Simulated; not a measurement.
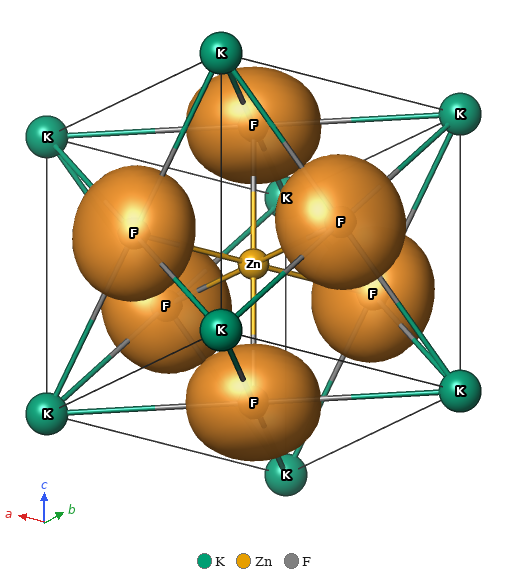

Figure. KZnF3. Isosurface of the ELF at 0.6 (orange), seen at an oblique angle. Only the valence region is drawn (cores and ρ < 0.01 e/Å³ removed). Sticks mark near contacts.

Space group Pm-3m; computed pressure about −8 GPa in this cell.

Method: DFT LDA, scalar-relativistic, plane waves, PAW.

In a PAW calculation such maps are meaningful between the atoms, not at the nuclei.

### Describe the localisation domains.

The surface consists of three regions wrapped around F (the valence shell of each), counted in one cell of 5 atoms. Regions shared between cells count once.

Values along some short contacts:
Zn–F (2.06 Å): the ELF peaks at about 0.80 in the valence shell of F, 0.6 Å from its nucleus, and is about 0.15 at the midpoint; no localised pair shows between them. K–F (2.92 Å): the ELF is about 0 at the midpoint: a closed-shell, largely ionic contact.

The LDA single point behind this (5 atoms in its input) needed 32 s of wall time on one thread of Arm Neoverse V2. The host was shared with other jobs. The program was a development build.
